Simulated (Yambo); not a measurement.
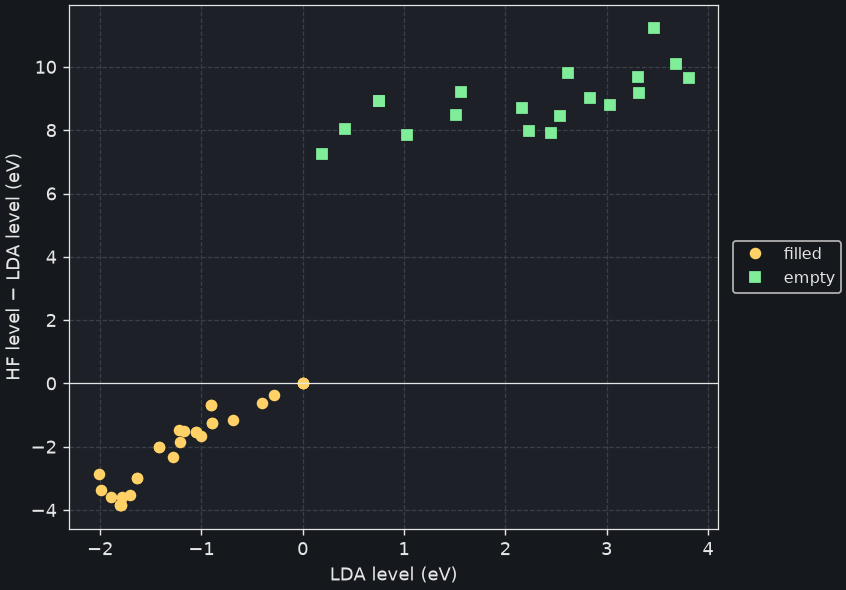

Change of each level from LDA to HF against its LDA energy, both sets counted from their own valence top. Levels over 8 eV under the top or 5 eV above the conduction bottom aren't drawn.

System: Cu$_{3}$N, space group Pm-3m, 4 atoms in the cell; cubic a = 3.807 Å. Starting point: LDA, PseudoDojo 0.4.1 SR LDA standard, no spin polarisation, no spin-orbit coupling, 4×4×4 k mesh, 1143 eV cutoff, fixed occupations (Yambo). Many-body step: HF with cutoff of exchange and Vxc 84 Ry.

Question: What does HF do to the gap?

Answer: Over the k points that were corrected, the smallest gap goes from 0.19 eV in LDA (R to M) to 7.45 eV in HF (R to M), a change of +7.26 eV.

Question: Is the valence band stretched or squeezed?

Answer: Down to 2.0 eV under the top, the filled levels drop by about 2.00 eV more for each eV of depth, so the valence band is stretched by about 200 %.

Question: Is the correction a rigid shift of the empty levels?

Answer: Counted from the valence top, the lowest empty level moves by +8.92 eV at R, +7.26 eV at M and +7.87 eV at Γ; over the 10 points that were corrected the shifts run from +7.26 to +9.22 eV: a spread of 1.96 eV on a mean of 8.28 eV, so one scissor shift doesn't describe this level. Only two empty levels a point were corrected, so a higher one could drop under them. The top filled level also moves against the valence top, by −3.52 eV at Γ.

```
k point  LDA direct gap (eV)  HF direct gap (eV)
      R                 0.75                9.67
      M                 0.88                9.29
      Γ                 2.74               14.12
```

Hartree-Fock has no screening and overstates gaps by far. The k mesh is thin for exact exchange.

Cost: the Yambo run behind this (4 atoms in its input) needed 21 s (wall time) on one thread of Arm Neoverse V2. The host was shared with other jobs. The ground-state run before it isn't counted.
